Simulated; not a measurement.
```
Ti Co
1.0
     6.86876    0.00000    0.00000
     0.00000    6.86876    0.00000
     0.00000    0.00000    6.86876
Ti Co
16 8
Direct
  0.62500 0.12500 0.12500
  0.12500 0.62500 0.12500
  0.12500 0.12500 0.62500
  0.62500 0.62500 0.62500
  0.62500 0.37500 0.37500
  0.12500 0.87500 0.37500
  0.12500 0.37500 0.87500
  0.62500 0.87500 0.87500
  0.87500 0.37500 0.12500
  0.37500 0.87500 0.12500
  0.37500 0.37500 0.62500
  0.87500 0.87500 0.62500
  0.87500 0.12500 0.37500
  0.37500 0.62500 0.37500
  0.37500 0.12500 0.87500
  0.87500 0.62500 0.87500
  0.00000 0.00000 0.00000
  0.50000 0.50000 0.00000
  0.50000 0.00000 0.50000
  0.00000 0.50000 0.50000
  0.25000 0.25000 0.25000
  0.75000 0.75000 0.25000
  0.75000 0.25000 0.75000
  0.25000 0.75000 0.75000
```

Space group Fd-3m; spin-polarised.

Level of theory: DFT LDA, scalar-relativistic, plane waves, PAW.

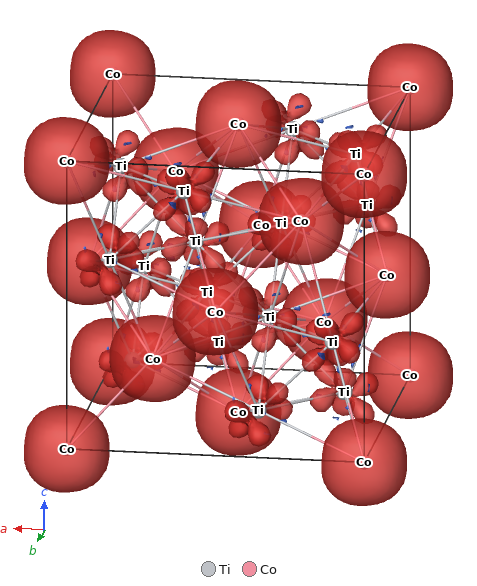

Ti₂Co. Isosurfaces of the magnetisation density (up minus down) at +0.01 (red) and −0.01 e/Å³ (blue), seen at an oblique angle. Sticks mark near contacts.

> Which atoms carry the moments, and with what signs?

The largest spin moments sit on Co: +0.5 μB (×8) in one cell of 24 atoms: parallel main moments (a ferromagnetic arrangement) in this solution. The cell of the calculation (6 atoms) carries 1.0 μB of net spin moment.

The LDA cell relaxation behind this (6 atoms in its input) took 79 s of wall time on 4 threads of virtual AMD Turin (Zen 5), with a peak memory of 0.8 GiB. The command was `dft run input.yaml --threads 4 --pin off --max-ram 12288MiB --backend cpu --events-out ev --progress --plain --runs-dir out`. The host was shared, and the program was a development build.
